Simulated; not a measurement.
**Single-point calculation of C**

C (Pnc2, 8 atoms in the cell), computed with DFT PBE, scalar-relativistic, plane waves, PAW, PAW set soft_1, no spin polarisation.

The structure derives from an entry of the Crystallography Open Database. Figures and captions count atoms from 1; the log counts them from 0 in places.

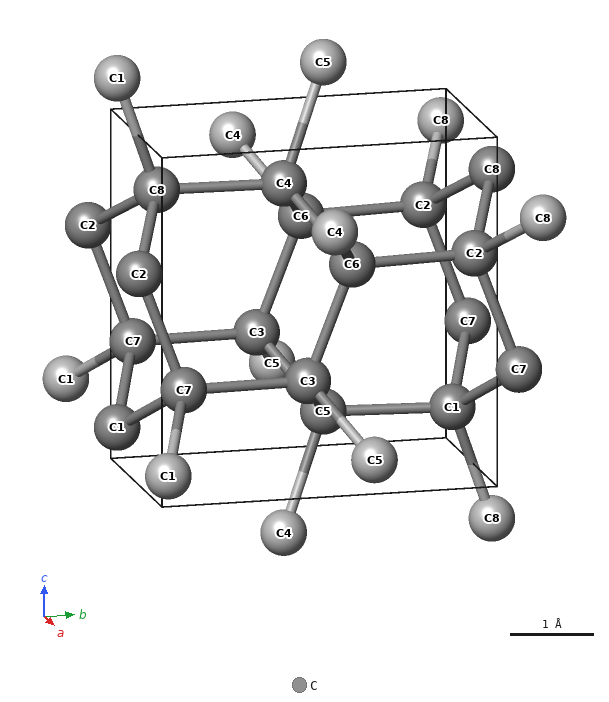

**Figure 1.** The structure (ball-and-stick view of the cell of the calculation, seen slightly off an axis; neighbours outside the cell are drawn fainter; atoms are numbered from 1 in the order of the input). An atom can appear more than once, as a periodic image. Near neighbours in the periodic cell (some may lie outside the picture): C has 4 C at 1.50 to 1.58 Å.

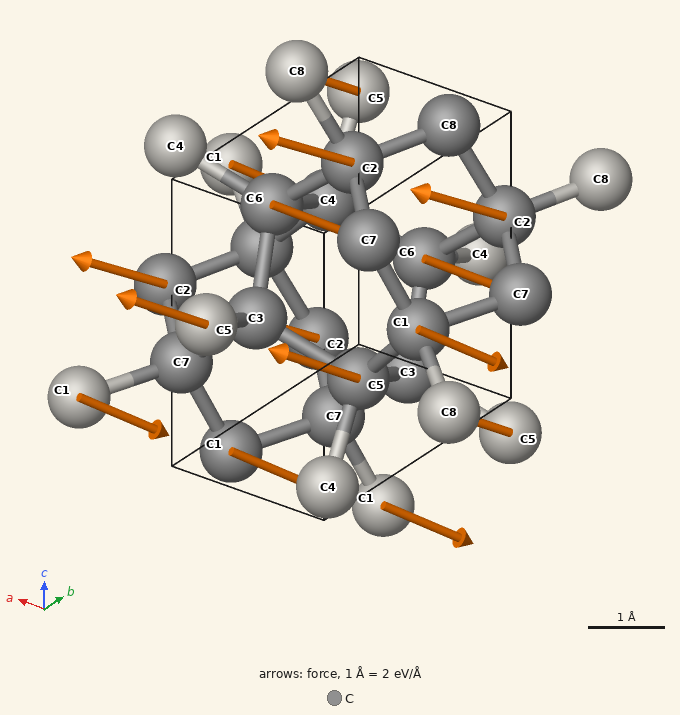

**Figure 2.** Forces on the atoms as orange arrows (ball-and-stick view of the cell of the calculation, seen at an oblique angle; neighbours outside the cell are drawn fainter; atoms are numbered from 1 in the order of the input); the smallest are left out. The largest act on C1, C2, C5, C6 (3.06 eV/Å). The geometry is not a stationary point of this energy.

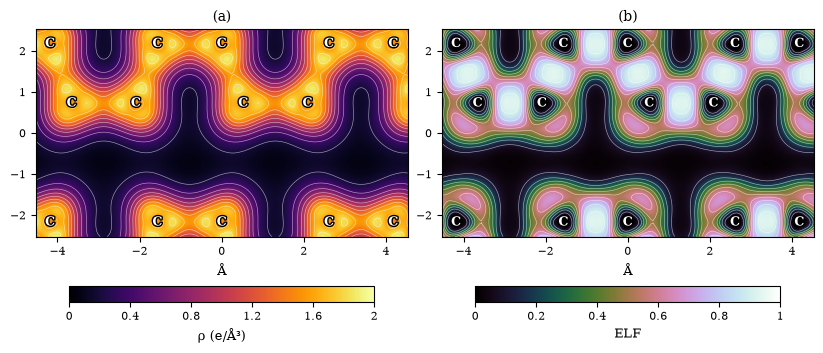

**Figure 3.** (a) valence charge density (pseudo); (b) ELF on the (010) plane of the conventional cell. The section cuts through C sites. Away from the nuclei the density in this plane falls to 0.07 e/Å³ at its lowest. The plotted fields are those of the smooth pseudo-waves, so they aren't physical inside the PAW spheres.

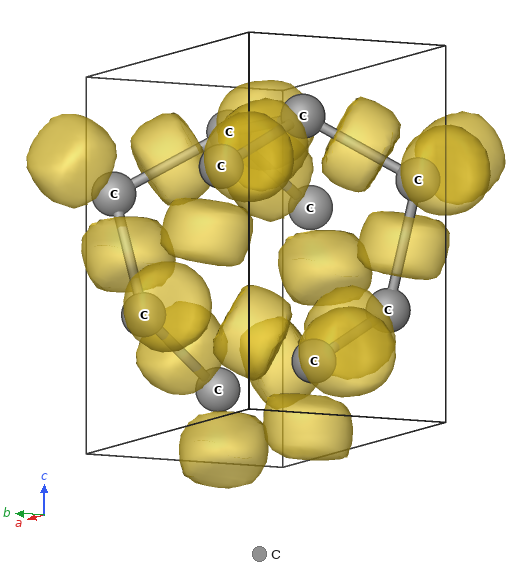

**Figure 4.** Isosurface of the electron localisation function at 0.7 (yellow), seen at an oblique angle. Only the valence region is drawn (cores and ρ < 0.01 e/Å³ removed). Sticks mark near contacts. The outline is the cell set on symmetry axes. Along the contacts the grid gives the following. C–C (1.55 Å): the ELF peaks at about 0.95 between the atoms (localised, shared-pair bonding).

The input and output of the run follow.

Input file:
```yaml
crystal:
  lattice:
    - [-2.5116408742, 0.0, 0.0]
    - [0.0, 0.0, -4.1802949113]
    - [0.0, -4.3502896045, 0.0]
  atoms:
    - { symbol: C, position: [0.5334442718, 0.9372685928, 0.1666666667] }
    - { symbol: C, position: [-0.0334442718, 0.9372685928, 0.6666666667] }
    - { symbol: C, position: [-0.0143332593, 0.4372685928, 0.3333333333] }
    - { symbol: C, position: [0.5143332593, 0.4372685928, 0.8333333333] }
    - { symbol: C, position: [0.4665557282, 0.5627314072, 0.1666666667] }
    - { symbol: C, position: [0.0334442718, 0.5627314072, 0.6666666667] }
    - { symbol: C, position: [0.0143332593, 0.0627314072, 0.3333333333] }
    - { symbol: C, position: [0.4856667407, 0.0627314072, 0.8333333333] }
basis:
  ecutwfc: 520.0
kpoints:
  mp_grid: { grid: [10, 6, 6] }
hamiltonian:
  xc: pbe
  pseudopotentials: { kind: paw, paw: { folder: soft_1 } }
scf:
  occupations: { method: gaussian, width: 0.05 }
output:
  forces: true
  stress: true
  eigenvalues: true
  write_density: true
  write_potential: true
  elf: true
  volumetric_format: npy
```

Launched with:
```bash
dft run input.yaml --threads 2 --pin off --max-ram 4096MiB --backend cpu --events-out ev --progress --plain --runs-dir out
```

Log:
```
Engine: dft, aarch64-unknown-linux-gnu
Pseudopotentials: kind: paw
Pseudopotential: C, paw, valence charge 4, recommended cutoff 420 eV (normal), [file]
Functional definition: PBE
  parameter kappa = 0.804
  parameter beta = 0.06672455060314922
  exchange = pbe_x(kappa = kappa, mu = beta*pi^2/3)
  correlation = pbe_c(beta = beta)
Crystal: 8 atoms, lattice volume = 45.675 Å³
Basis set: ecut = 520 eV, 1235 PW (Γ), exchange–correlation on 40×64×72 points (8 copies of the dense FFT grid, shifted against one another)
Bands: 24, of which v1, the nominal top of the filled ones, is band 16 counted from 1 (15 counted from 0)
Symmetry: 4 space group operations
Space group: Pnc2 (ITA 30), of the structure as read, at distance tolerance 3.6e-5 Å
k-points: 96 of 360 (time reversal used)
Non-local potential: C, projectors of the file, l = 0: 2, l = 1: 2, l = 2: 1
PAW form: soft (Blöchl's): semilocal exchange-correlation on the pseudo side does not see the compensation charge
PAW one-centre angular grid: C, 110 points (default); XC on 64 Gauss nodes
Initial density: superposition of atomic densities (chi_scale 0.1, normalization cell)
Initial wavefunctions: pseudopotential atomic-orbital guess
Functional: x = pbe(κ = 0.804, μ = 0.2195149727645171), c = pbe(β = 0.06672455060314922)
SCF iter   1: F=—  HF=-2007.927495 eV  |F-HF|=—  |Δ(HF+E_count)|=         —  Δρ=1.36e-1  dr2=6.04e0  ethr=3.10e-3  ⟨swp⟩=5.9  Hψ=10833  notcnv=0
preconditioner: auto → none  [insulator: Δε(μ)=4.319 eV  Ē_g=16.856 eV  σ=0.050 eV  W_gap=1.00  n_scr=10 (ndim 8)  ℏωp=31.1 eV  f_vac=0.000  D(μ)=0.00/eV (n_scr^D=0)  ε∞_Penn≈4.4]
SCF iter   2: F=—  HF=-2005.962419 eV  |F-HF|=—  |Δ(HF+E_count)|=    1.97e0  Δρ=5.46e-2  dr2=8.42e-1  ethr=3.10e-3  ⟨swp⟩=3.0  Hψ=5450  notcnv=0  defer=295
SCF iter   3: F=—  HF=-2005.759838 eV  |F-HF|=—  |Δ(HF+E_count)|=   2.03e-1  Δρ=6.16e-3  dr2=6.76e-3  ethr=2.63e-3  ⟨swp⟩=2.8  Hψ=3915  notcnv=0  defer=295
SCF iter   4: F=—  HF=-2005.763177 eV  |F-HF|=—  |Δ(HF+E_count)|=   3.34e-3  Δρ=2.93e-3  dr2=6.73e-3  ethr=2.11e-5  ⟨swp⟩=2.0  Hψ=3916  notcnv=0  defer=295
SCF iter   5: F=—  HF=-2005.761284 eV  |F-HF|=—  |Δ(HF+E_count)|=   1.89e-3  Δρ=3.08e-4  dr2=1.30e-5  ethr=2.10e-5  ⟨swp⟩=2.0  Hψ=3120  notcnv=0  defer=295
SCF iter   6: F=—  HF=-2005.761314 eV  |F-HF|=—  |Δ(HF+E_count)|=   2.96e-5  Δρ=8.11e-5  dr2=1.10e-6  ethr=4.06e-8  ⟨swp⟩=2.0  Hψ=3836  notcnv=0  defer=295
SCF iter   7: F=-2005.761316 eV  HF=-2005.761316 eV  |F-HF|=6.32e-8  |Δ(HF+E_count)|=   1.67e-6  Δρ=9.83e-6  dr2=8.34e-8  ethr=3.13e-10  ⟨swp⟩=15.8  Hψ=18625  notcnv=0
SCF 1 converged in 7 iterations: F = -2005.761316 eV  dr2 = 8.34e-8
  greatest PAW one-centre occupation: 0.647 electrons in one spin orbital (limit 2), on the C atom at site 5 (counted from 0), in its partial waves of l = 0
SCF converged after 7 iterations
Free energy (F): -2005.761316 eV
Harris-Foulkes:  -2005.761316 eV  (|F-HF|=6.32e-8)
Internal energy: -2005.761316 eV  (E = F + TS)
E sigma→0 (E₀):  -2005.761316 eV
Fermi energy:    15.189904 eV
--- Per-component energies (eV) ---
  E_band       = 137.760690
  E_kinetic    = 716.716547
  E_local      = -445.182482  (includes V_loc(G=0)·N_el)
  E_nonlocal   = 183.759924
  E_hartree    = 107.197386
  E_xc         = -381.142804
  E_vxc        = -470.692162  (∫ρ·V_xc dr)
  E_paw        = -799.484830  (= ΣΔE_a)
  E_vpaw       = -61.235529  (= ΣTr[D̂ρ^β])
  E_aug_tail   = 0.000014  (compensation charges beyond the density's cutoff)
  E_ewald      = -1387.625071
  E_smearing   = -0.000000  (= −TS)
  E_closure    = -0.000000  (closes the sum)
  Σ components = -2005.761316   (vs F -2005.761316, Δ=0.00e0)
--- Forces (eV/Å), atoms counted from 1 ---
  atom   1  C      3.05451672     0.13034996     0.08866397
  atom   2  C     -3.05451672     0.13034996     0.08866397
  atom   3  C     -0.03734483    -0.13035356     0.08407858
  atom   4  C      0.03734483    -0.13035356     0.08407858
  atom   5  C     -3.05451672     0.13034996    -0.08866397
  atom   6  C      3.05451672     0.13034996    -0.08866397
  atom   7  C      0.03734483    -0.13035356    -0.08407858
  atom   8  C     -0.03734483    -0.13035356    -0.08407858
  max |Σ_I F_I| component: 1.44e-5 eV/Å
--- Stress (GPa, compression-positive) ---
       -0.053513       0.000000       0.000000
        0.000000       1.360633       0.000000
        0.000000       0.000000       0.556056
  P = ⅓ Tr σ = 0.6211 GPa (6.211 kbar)
--- Band table (eV; the first three rows and the last of 96) ---
  k-point 0: bands = ["-8.1958", "-2.9808", "-2.6682", "-1.1196", "-0.0819", "2.1334", "3.5534", "4.3276", "7.1621", "7.6441", "10.0627", "10.4855", "10.7662", "13.1818", "13.2084", "13.5651", "18.1774", "18.3513", "18.4882", "18.7071", "21.3331", "21.4406", "21.6500", "22.0113"]
  k-point 1: bands = ["-8.0239", "-4.0765", "-2.5134", "0.0784", "0.1985", "1.0693", "3.7669", "4.8529", "7.3142", "8.3457", "9.5214", "10.1481", "10.5720", "12.8354", "12.9392", "12.9607", "18.2053", "18.6004", "18.7583", "18.9892", "21.6134", "21.6156", "21.8180", "21.9679"]
  k-point 2: bands = ["-7.5101", "-5.4967", "-2.0506", "-0.2308", "0.5471", "1.7556", "3.3365", "6.8276", "7.5943", "7.7529", "9.3881", "9.6625", "10.8243", "11.1332", "12.3018", "12.3718", "18.3122", "18.6149", "19.5346", "19.5963", "21.3669", "21.4662", "22.4049", "23.1403"]
  k-point 95: bands = ["-1.5437", "-1.5437", "-1.4240", "-1.4240", "0.4471", "0.4471", "0.7168", "0.7168", "8.4134", "8.4134", "8.4445", "8.4445", "8.7566", "8.7566", "8.8858", "8.8858", "19.0784", "19.0784", "19.2876", "19.2876", "19.6821", "19.6821", "20.3012", "20.3012"]
```

Summary:

| quantity | value |
| --- | --- |
| outcome | converged |
| space group (tolerance 0.01 Å) | Pnc2 (30) |
| electrons treated | 32 |
| free energy | −2005.7613 eV |
| Fermi energy | 15.190 eV |
| gap on the k-point mesh | 3.25 eV |
| pressure | 0.62 GPa |
| largest force (length of the vector) | 3.059 eV/Å |
| hardware | 2 threads of Arm Neoverse N1, 98 GiB of memory available, shared host |
| wall time | 19 s (CPU time 36 s) |
| peak memory | 0.41 GiB |
